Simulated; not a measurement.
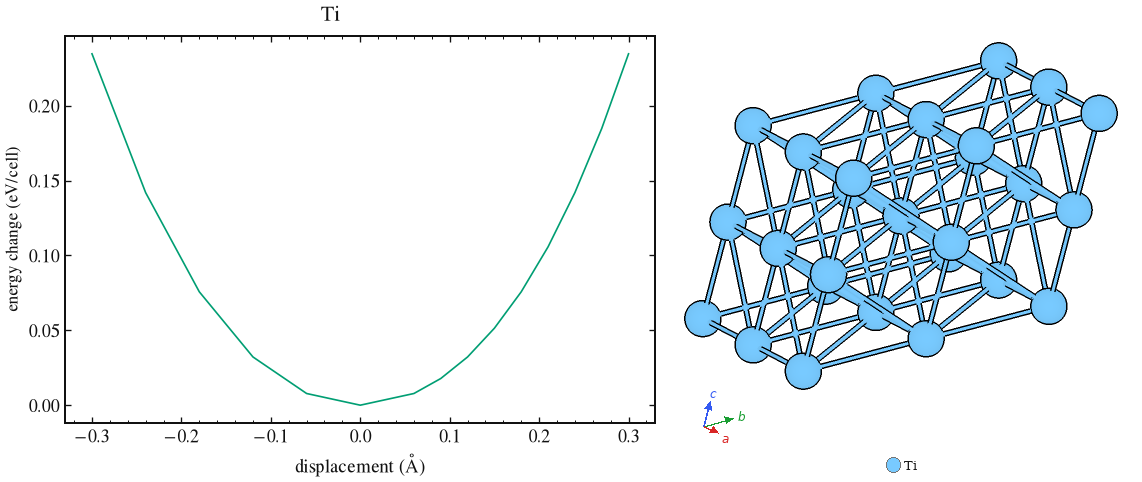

Plotted: energy change against displacement for Ti, space group Fm-3m (No. 225). The cell is drawn beside the plot.

Structure:
```yaml
crystal:
  lattice:
    - [4.06000, -4.06000, 0.00000]
    - [4.06000, 0.00000, 4.06000]
    - [0.00000, -4.06000, 4.06000]
  atoms:
    - { symbol: Ti, position: [0.50000, 0.00000, 0.00000] }
    - { symbol: Ti, position: [0.50000, 0.00000, 0.50000] }
    - { symbol: Ti, position: [0.50000, 0.50000, 0.00000] }
    - { symbol: Ti, position: [0.50000, 0.50000, 0.50000] }
    - { symbol: Ti, position: [0.00000, 0.00000, 0.00000] }
    - { symbol: Ti, position: [0.00000, 0.00000, 0.50000] }
    - { symbol: Ti, position: [0.00000, 0.50000, 0.00000] }
    - { symbol: Ti, position: [0.00000, 0.50000, 0.50000] }
```

How it was computed, with an electronic-structure code: one atom of a crystal moved along a line, all else fixed, by plane-wave density functional theory with PAW datasets, free energies less that of the undisturbed cell, pressure positive in compression; scalar-relativistic. Level: r2SCAN, no spin polarisation.

```json
{"setting": "wave cutoff", "value": "500 eV"}
{"setting": "k mesh", "value": "10×10×10"}
{"setting": "occupations", "value": "Gaussian"}
{"setting": "smearing width", "value": "0.15 eV"}
{"setting": "k shift", "value": "(0, 0, 0) (mesh steps)"}
{"setting": "start", "value": "as given"}
{"setting": "moved atom", "value": "1"}
{"setting": "direction", "value": "(0.7071, 0.7071, 0) (Cartesian unit vector)"}
```

The points at displacement −0.24, −0.12, 0.06, 0.18 and 0.3 follow from computed ones by symmetry.

From this curve and the settings, what does the calculation give for the force along the direction (sum over moved atoms) and pressure at the same points?

The force along the direction (sum over moved atoms) falls from 1.79 eV/Å at displacement −0.30 Å to −1.79 eV/Å at 0.30 Å, and changes sign near 0.00 Å. The pressure goes from 4.974 GPa at displacement −0.30 Å to 4.974 GPa at 0.30 Å, not monotonically, with a low of 4.413 GPa at 0.00 Å.

| displacement (Å) | force along the direction (sum over moved atoms) (eV/Å) | pressure (GPa) |
| --- | --- | --- |
| −0.30 | 1.79 | 4.974 |
| −0.24 | 1.31 | 4.766 |
| −0.18 | 0.90 | 4.607 |
| −0.12 | 0.56 | 4.497 |
| −0.06 | 0.26 | 4.434 |
| 0.00 | 0.00 | 4.413 |
| 0.06 | −0.26 | 4.434 |
| 0.09 | −0.40 | 4.460 |
| 0.12 | −0.56 | 4.497 |
| 0.15 | −0.72 | 4.546 |
| 0.18 | −0.90 | 4.607 |
| 0.21 | −1.10 | 4.680 |
| 0.24 | −1.31 | 4.766 |
| 0.27 | −1.54 | 4.864 |
| 0.30 | −1.79 | 4.974 |

Caveats: reference crystal is not relaxed.

Cost: 10 of the runs behind this (r2SCAN single point; inputs of 8 atoms) needed 23 s to 2.1 min of wall time each (median 1.7 min), on 2 threads of Arm Neoverse V2 or Intel Xeon Platinum 8375C (Ice Lake). Launch command: `dft run input.yaml --threads 2 --pin off --max-ram 5120MiB --backend cpu --events-out ev --progress --plain --runs-dir out`. The hosts were shared, so the times are rough. The program was a development build.
